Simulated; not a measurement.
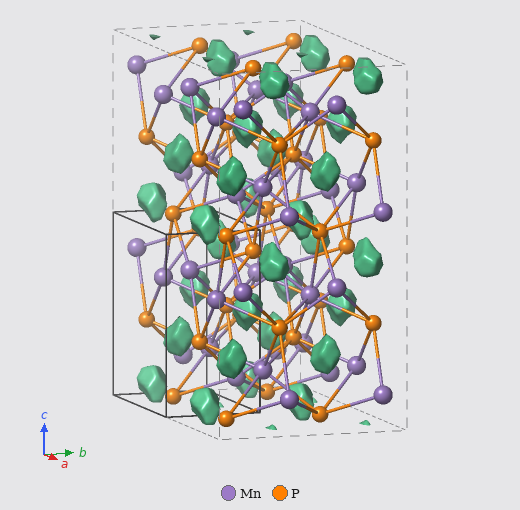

The green surface encloses the points that the centre of a probe sphere of radius 0.45 Å can occupy in MnP (Pnma, No. 62), computed on a grid of about 0.15 Å (2×2×2 cells shown, view slightly off an axis; pale faces close the region where the box cuts it).

Atoms are hard spheres with covalent radii (Cordero): Mn 1.39 Å, P 1.07 Å.

The cell is taken from the input geometry of an electronic-structure calculation (not necessarily at equilibrium).

```
Mn P
1.0
     5.26000    0.00000    0.00000
     0.00000    3.17300    0.00000
     0.00000    0.00000    5.91600
Mn P
4 4
Direct
  0.99500 0.75000 0.20000
  0.00500 0.25000 0.80000
  0.50500 0.25000 0.70000
  0.49500 0.75000 0.30000
  0.81000 0.75000 0.57000
  0.19000 0.25000 0.43000
  0.69000 0.25000 0.07000
  0.31000 0.75000 0.93000
```

Is the space open to the probe made of pockets or channels?

They are isolated pockets that do not connect across cells.

What share of the cell can the probe's centre reach?

About 2.7 % of the volume (2.7 Å³ of 98.7 Å³).

Give the largest included and the largest free sphere.

The largest sphere that fits anywhere has a diameter of 1.71 Å; the largest that can travel through the crystal, about 0.6 Å.

How does the connectivity change as the probe shrinks?

Below a radius of about 0.30 Å the space forms one-dimensional channels along [010]. Below a radius of about 0.26 Å the space forms a three-dimensional network. These are grid estimates, good to about 0.05 Å.

The run behind this (8 atoms in its input) took 14 s on 2 threads (processor not recorded). The program was a development build.
